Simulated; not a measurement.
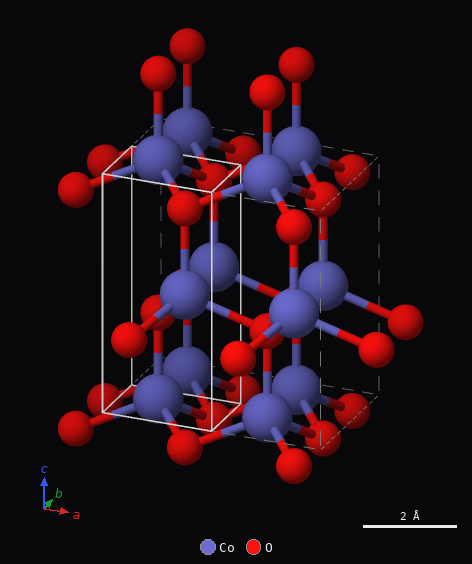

An orthographic ball-and-stick view of the structure, slightly off an axis. The picture spans 2×2×1 cells, one conventional unit cell being drawn with solid lines. A few atoms beyond the faces are included.

Explain the picture.

- Chemical formula CoO.
- The atoms follow space group P6_3mc (No. 186); the Bravais lattice is primitive hexagonal.
- In terms of structure types, this is wurtzite.
- It has 4 atoms to the cell (2 Co, 2 O).
- Each Co has four O in a tetrahedral arrangement at about 1.9 to 2.0 Å. Around each O lie four Co in a tetrahedral arrangement at about 1.9 to 2.0 Å.
- The bonds build a three-dimensional framework.

Its origin is a structure listed in the Materials Project. Earlier steps of the study may have refined or changed the cell and positions. The program was used for an electronic-structure calculation on it.

A run of the calculation behind this (4 atoms in its input, 2 SCF iterations) took 88 s of wall time on one thread of Intel Xeon 6975P-C (Granite Rapids), with a peak memory of 0.78 GiB. The host was shared with other jobs. The program was a development build.
